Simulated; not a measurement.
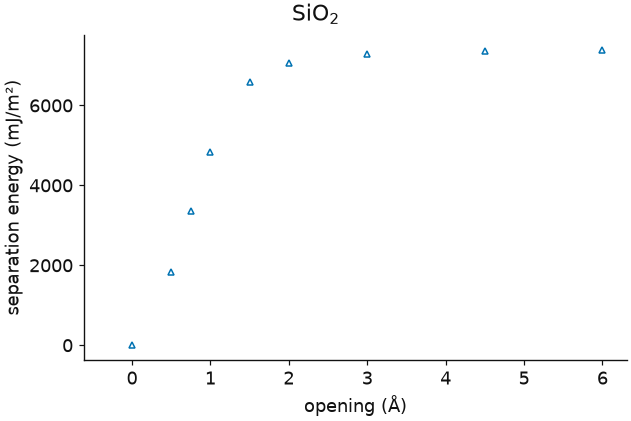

The picture above shows the separation energy against opening for SiO₂, space group P3_121 (No. 152).

Starting cell:
```xyz
18
Lattice="-5.0201 0.0000 0.0000 -2.5101 -4.3476 0.0000 0.0000 0.0000 11.0179" Properties=species:S:1:pos:R:3 pbc="T T T"
Si   -2.6280    0.0000    8.8294
Si   -2.6280    0.0000    3.3204
Si   -3.7062   -2.2759   10.6657
Si   -3.7062   -2.2759    5.1568
Si   -6.2162   -2.0717    1.4841
Si   -6.2162   -2.0717    6.9931
O    -6.0916   -3.2356    8.1248
O    -6.0916   -3.2356    2.6159
O    -4.1924   -3.6577    9.9612
O    -4.1924   -3.6577    4.4522
O    -4.7764   -1.8019    0.7796
O    -4.7764   -1.8019    6.2885
O    -2.2664   -2.5457    0.3524
O    -2.2664   -2.5457    5.8613
O    -3.5815   -1.1120    9.5340
O    -3.5815   -1.1120    4.0250
O    -1.6823   -0.6899    7.6976
O    -1.6823   -0.6899    2.1887
```

Calculation: rigid opening of a crystal across a plane by lengthening cell vector c along the normal, one cut a cell, unrelaxed, by plane-wave density functional theory with PAW datasets, free energies less that of the undisturbed cell; scalar-relativistic. Level: PBE, no spin polarisation.

- wave cutoff: 420 eV
- k mesh: 5×5×2
- occupations: Gaussian
- smearing width: 0.05 eV
- k shift: (0, 0, 0) (mesh steps)
- start: relaxed
- height of the cut: 0 (fraction of cell vector c)

The points at opening −0.30 Å, −0.15 Å and 0.25 Å are left out of the plot. What values does the calculation give there?

```json
{"opening (Å)": "-0.30", "separation energy (mJ/m²)": "1069.9"}
{"opening (Å)": "-0.15", "separation energy (mJ/m²)": "250.4"}
{"opening (Å)": "0.25", "separation energy (mJ/m²)": "547.7"}
```

Keep in mind: gap closes along the scan on a mesh chosen for the insulator; odd k mesh can miss points on the zone edge.

Time and hardware: 12 of the runs behind this (PBE single point; inputs of 18 atoms) took 3.1 to 34 s of wall time each (median 12 s), on 2 threads of Intel Xeon 6975P-C (Granite Rapids). Launch command: `dft run input.yaml --threads 2 --pin off --max-ram 5120MiB --backend cpu --events-out ev --progress --plain --runs-dir out`. The hosts were shared, and the program was a development build.
